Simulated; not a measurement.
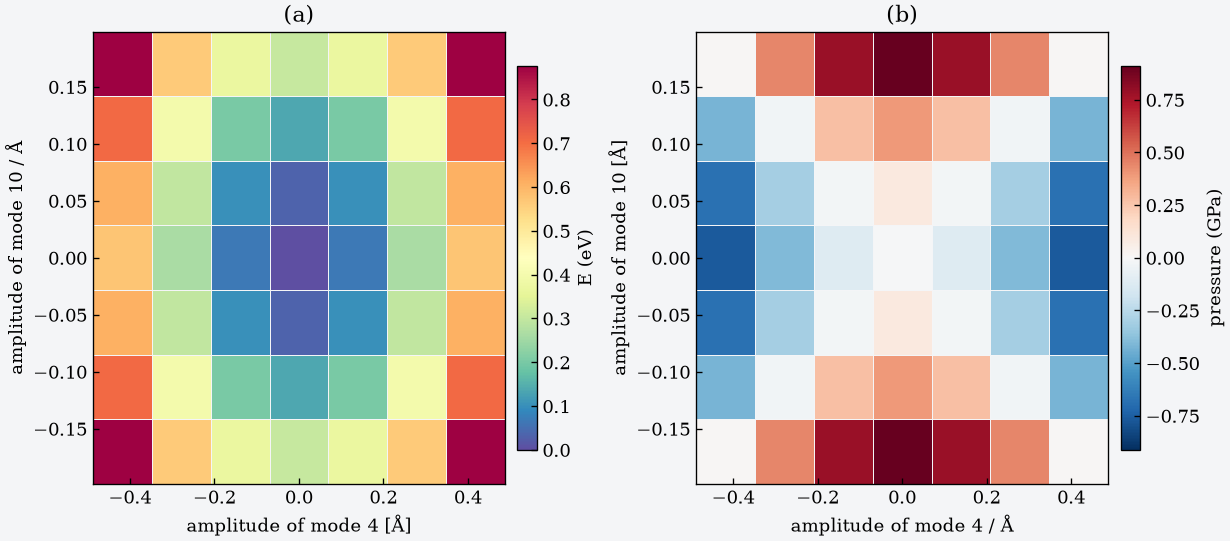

MgO (P6_3mc, No. 186; 8 atoms in the cell). 
- The energy is mapped over two normal modes frozen in (zone-centre modes of the 8-atom cell of this scan, which folds in the wave vector (0, 0, 1/2) of the primitive cell).
- The first coordinate is: amplitude of mode 4 (133 cm⁻¹), largest displacement; the second: amplitude of mode 10 (253 cm⁻¹), largest displacement.
- Nothing is relaxed (the cell and all other modes fixed).
- The grid has 7 × 7 points; 16 points were computed and 33 follow by symmetry.
- Points are written as (first, second).
- All energies are given in eV per cell relative to the lowest grid point.
- All numbers below come from DFT PBE, scalar-relativistic, plane waves, PAW. Settings: cutoff 520 eV, k-mesh 9×9×4 in the order of the run's cell vectors, gaussian smearing 0.05 eV, no spin polarisation.

Panel (a) is the energy; panel (b) is the computed pressure, in GPa.

The picture shows one coloured cell a grid point.

> How does the pressure vary over the map, and what is it at the lowest grid point?

It runs from −0.77 GPa at (−0.418 Å, 0.000 Å) to 0.91 GPa at (0.000 Å, −0.170 Å). At the lowest grid point, (0.000 Å, 0.000 Å), it is −0.01 GPa.

PAW datasets: the set soft_1.

The run behind this (8 atoms in its input) took 14 min of wall time on 2 threads of Arm Neoverse N1. The command was `dft run input.yaml --threads 2 --pin off --max-ram 4096MiB --backend cpu --events-out ev --progress --plain --runs-dir out`. The host was shared with other jobs. The program was a development build.
